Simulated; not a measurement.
The input:

```
crystal:
  lattice:
    - [0.0, 3.06215, 3.06215]
    - [3.06215, 0.0, 3.06215]
    - [3.06215, 3.06215, 0.0]
  atoms:
    - { symbol: Pb, position: [0.0, 0.0, 0.0] }
    - { symbol: Se, position: [0.5, 0.5, 0.5] }
kpoints:
  mp_grid: { grid: [9, 9, 9] }
  band_path:
    path:
      - [0.0, 0.0, 0.0]
      - [0.5, 0.0, 0.5]
      - [0.625, 0.25, 0.625]
      - [0.375, 0.375, 0.75]
      - [0.0, 0.0, 0.0]
      - [0.5, 0.5, 0.5]
      - [0.5, 0.25, 0.75]
      - [0.5, 0.0, 0.5]
    npoints: 8
scf:
  occupations: { method: fermi_dirac, width: 0.01 }
hamiltonian:
  xc: pbe
  pseudopotentials: { kind: all_electron, lapw: { basis_error: 0.00025 } }
output:
  forces: true
  stress: true
  eigenvalues: true
  fatbands: true
  populations: true
  dos: { projected: true, de: 0.2, e_range: [-14, 8] }
```

What does the calculation give for the electronic structure? The path is Γ–X–U–K–Γ–L–W–X.

The material is gapped. The gap along this path is 0.29 eV and direct: both edges lie at L. The top valence level at L is a single band, not degenerate (spin aside). The top valence band spans 3.2 eV and the lowest conduction band 4.4 eV. The direct gaps are 2.68 eV at W, 6.93 eV at X and 0.29 eV at L.

Spin-orbit coupling is left out, which matters for Pb.

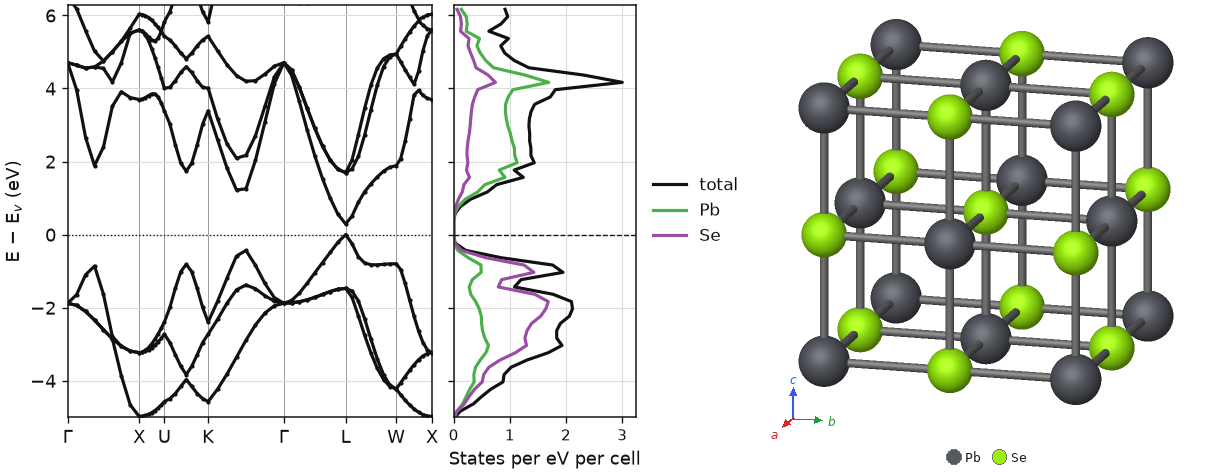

Band structure and density of states, beside the structure. Energies are counted from the top of the valence band. The path runs straight from each named point to the next. The partial curves are projected on atomic shells.

The run behind this (2 atoms in its input) took 51 s (wall time) on one thread (processor not recorded). The program was a development build.
